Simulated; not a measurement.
System: BaO₂, space group I4/mmm (No. 139).

The given structure:
```xyz
3
Lattice="-1.9008 1.9008 3.3893 1.9008 -1.9008 3.3893 1.9008 1.9008 -3.3893" Properties=species:S:1:pos:R:3 pbc="T T T"
Ba    0.0000    0.0000    0.0000
O     0.0000    0.0000    4.1302
O     0.0000    0.0000    2.6484
```

Computed with an electronic-structure code: Born effective charges by linear response at the zone centre, in units of the proton charge, Cartesian axes of the given cell; plane-wave DFT, no spin polarisation. Level: PBEsol.

k mesh 10×10×10; occupations fixed; potentials built-in PAW; wave cutoff 420 eV; density cutoff 1680 eV; program settings xc grid level 2, xc grid task field_response.

What does the calculation give for the mean Born effective charge of each atom? The cases: Ba; O 1; O 2.

The largest in size is that of Ba, 2.91 e, and the charges add up to 0.00 e. The diagonal components of each atom differ by at most 0.06 e. The Born charge xx, in e, is 2.926 for Ba, −1.463 for O 1 and −1.463 for O 2. The Born charge zz, in e, is 2.869 for Ba, −1.434 for O 1 and −1.434 for O 2.

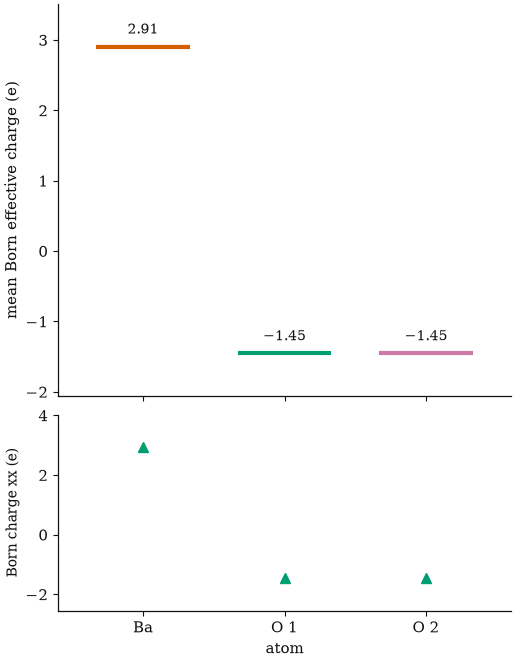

Limits of the calculation: spin-orbit coupling left out, heavy elements.

Cost: a run of the calculation behind this (3 atoms in its input) took 66 s of wall time on one thread of Intel Xeon at 2.3 GHz, with a peak memory of 0.99 GiB. Command: `dft run input.yaml --threads 1 --pin off --max-ram 3584MiB --backend cpu --events-out ev --progress --plain --runs-dir out`. The host was shared with other jobs. The program was a development build.
